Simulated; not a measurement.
```
CELL_PARAMETERS angstrom
5.65319 1.88440 -4.77915
-1.88440 5.65319 4.77915
1.88440 -5.65319 4.77915
ATOMIC_POSITIONS crystal
V 0.40000 0.80000 0.60000
Ti 0.60054 0.19871 0.39977
Ti 0.99894 0.00023 0.00077
Ti 0.80106 0.60182 0.20129
Ti 0.19946 0.39923 0.79818
Ti 0.09925 0.44818 0.14770
Ti 0.29952 0.85107 0.95182
Ti 0.70075 0.64845 0.54893
Ti 0.50048 0.25230 0.75155
Ti 0.90000 0.05000 0.35000
O 0.11086 0.66611 0.36731
O 0.29796 0.05562 0.15610
O 0.68914 0.85646 0.75525
O 0.50204 0.45814 0.95766
O 0.90000 0.25738 0.55738
O 0.00502 0.21013 0.21041
O 0.20296 0.60870 0.00463
O 0.59704 0.40166 0.60574
O 0.40000 0.00001 0.80001
O 0.79498 0.80538 0.40511
O 0.09952 0.24390 0.94186
O 0.30120 0.64475 0.73389
O 0.70048 0.44234 0.34438
O 0.49880 0.03269 0.54354
O 0.90000 0.84262 0.14262
O 0.40000 0.59999 0.39999
O 0.60028 0.99489 0.18987
O 0.99593 0.79426 0.79130
O 0.80407 0.39537 0.99834
O 0.19972 0.18959 0.59462
```

The program warned that a starting moment wasn't kept; spin-polarised, but the moments vanished.

Method: DFT PBEsol, scalar-relativistic, plane waves, PAW.

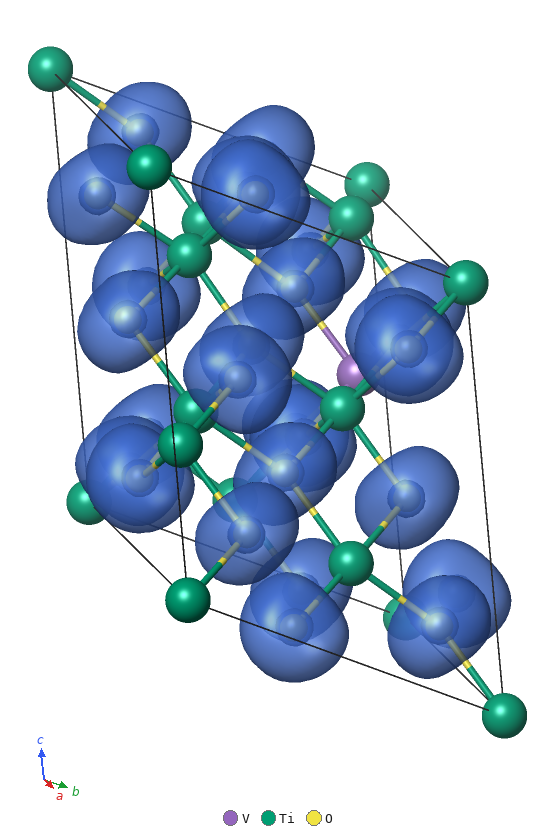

Ti₉VO₂₀ (cell charge +1, with a compensating background) (cell with a defect). Isosurface of the ELF at 0.65 (blue), seen slightly off an axis. Core shells and regions of very low density are left out. Sticks mark near contacts.

In a PAW calculation such maps are meaningful between the atoms, not at the nuclei.

What do the ELF domains correspond to?

Answer. The ELF exceeds this value in 20 regions wrapped around O (the valence shell of each), counted in one cell of 30 atoms. Any copies at cell faces, edges or corners count once. Along the contacts the grid gives the following. V–O (1.86 Å): the ELF peaks at about 0.80 in the valence shell of O, 0.6 Å from its nucleus, and is about 0.25 at the midpoint; no shared electron pair shows on this line. Ti–O (1.90 Å): the ELF peaks at about 0.85 in the valence shell of O, 0.6 Å from its nucleus, and is about 0.25 at the midpoint; no shared electron pair shows on this line.

Metal or insulator at this level of theory?

Answer. It is gapped, with a Kohn–Sham gap of 1.9 eV at the computed k-points (the band edges may lie off the mesh, which would make the gap smaller).

Timing: a run of the PBEsol relaxation behind this (30 atoms in its input) took 1.7 min of wall time on 8 threads of Arm Neoverse N1, with a peak memory of 1.7 GiB. Command: `dft run input.yaml --threads 8 --pin off --max-ram 16384MiB --backend cpu --events-out ev --progress --plain --runs-dir out`. The host was shared, so the time is rough. The program was a development build.
